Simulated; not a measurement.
System: a slab cut from Ga (slab content Ga₈), space group Cmcm (No. 63).

Starting cell:
```xyz
2
Lattice="1.4016 -4.0377 0.0000 1.4016 4.0377 0.0000 0.0000 0.0000 3.3827" Properties=species:S:1:pos:R:3 pbc="T T T"
Ga    1.4016   -2.9556    0.8457
Ga    1.4016    2.9556    2.5370
```

Input of one of the runs behind the figure:
```
crystal:
  lattice:
    - [2.8032310441, 0.0, 0.0]
    - [-1.4016155221, 4.0376642742, 0.0]
    - [0.0, 0.0, 26.8393462362]
  atoms:
    - { symbol: Ga, position: [0.1340261938, 0.2680523875, 0.2794404876] }
    - { symbol: Ga, position: [0.8659738062, 0.7319476125, 0.3424574912] }
    - { symbol: Ga, position: [0.1340261938, 0.2680523875, 0.4054744947] }
    - { symbol: Ga, position: [0.8659738062, 0.7319476125, 0.4684914982] }
    - { symbol: Ga, position: [0.1340261938, 0.2680523875, 0.5315085018] }
    - { symbol: Ga, position: [0.8659738062, 0.7319476125, 0.5945255053] }
    - { symbol: Ga, position: [0.1340261938, 0.2680523875, 0.6575425088] }
    - { symbol: Ga, position: [0.8659738062, 0.7319476125, 0.7205595124] }
basis:
  ecutwfc: 420
kpoints:
  mp_grid: { grid: [13, 9, 1] }
hamiltonian:
  xc: pbe
scf:
  occupations: { method: gaussian, width: 0.1 }
output:
  forces: true
  eigenvalues: true
relax:
  adjacent_minimum: "off"
  f_tol: 0.02
  max_steps: 60
efield:
  axis: 3
  dipole_correction: true
```

Calculation: spacing and rumpling of the atomic planes of a slab cut from the relaxed bulk cell along the Miller plane (conventional indices), bottom to top, after all atoms relax, plane waves with PAW datasets, Γ-centred k mesh. Level: PBE, no spin polarisation.

space group in which the indices count 63; Miller index h 0; Miller index k 0; Miller index l 1; top plane Ga; bottom plane Ga; planes 8; surface cell (1, 1); slab thickness as cut 11.84 Å; vacuum 15 Å; surface area 11.32 Å²; surface a 2.803 Å; surface b 4.274 Å; surface angle 109.1 °; slab atoms 8; wave cutoff 420 eV; k mesh 13×9×1; occupations Gaussian; smearing width 0.1 eV; boundary dipole corrected.

Describe the result: the spacing change of each pair of planes. The cases: 1–2; 2–3; 3–4; 4–5; 5–6; 6–7; 7–8.

The least value, −0.131 Å, is that of 1–2 and 7–8, and the largest, 0.033 Å, that of 4–5.

| pair of planes | spacing change (Å) | spacing to next (Å) |
| --- | --- | --- |
| 1–2 | −0.131 | 1.560 |
| 2–3 | −0.112 | 1.580 |
| 3–4 | −0.012 | 1.679 |
| 4–5 | 0.033 | 1.724 |
| 5–6 | −0.012 | 1.679 |
| 6–7 | −0.112 | 1.580 |
| 7–8 | −0.131 | 1.560 |

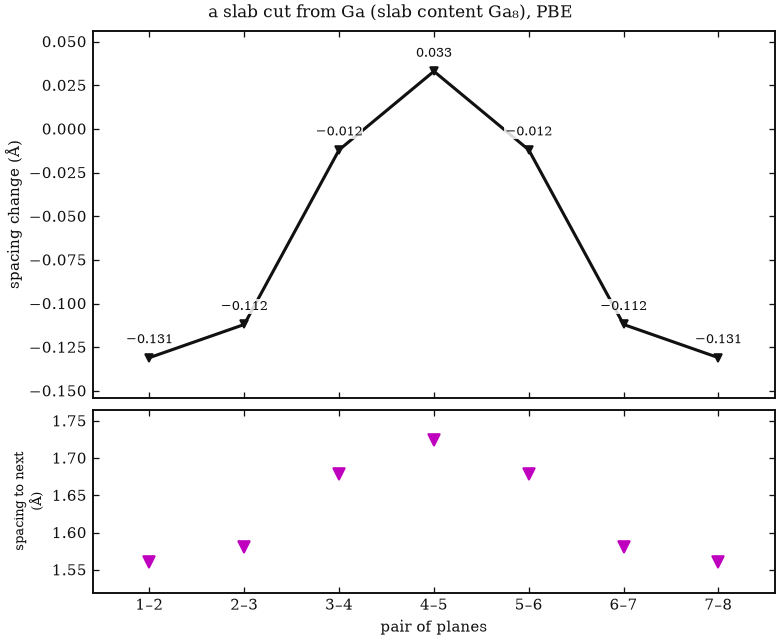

Limits of the calculation: k mesh lowers the symmetry.

Wall times: PBE single point (2 runs, 2 to 8 atoms), 13 s to 1.8 min each on one thread (processor not recorded); PBE cell relaxation (2 atoms), 1.9 min on one thread of Intel Xeon Platinum 8488C (Sapphire Rapids); PBE relaxation (8 atoms), 11 min on one thread (processor not recorded). The times give a sense of scale, and aren't a controlled comparison. Some hosts were shared with other jobs. The program was a development build.
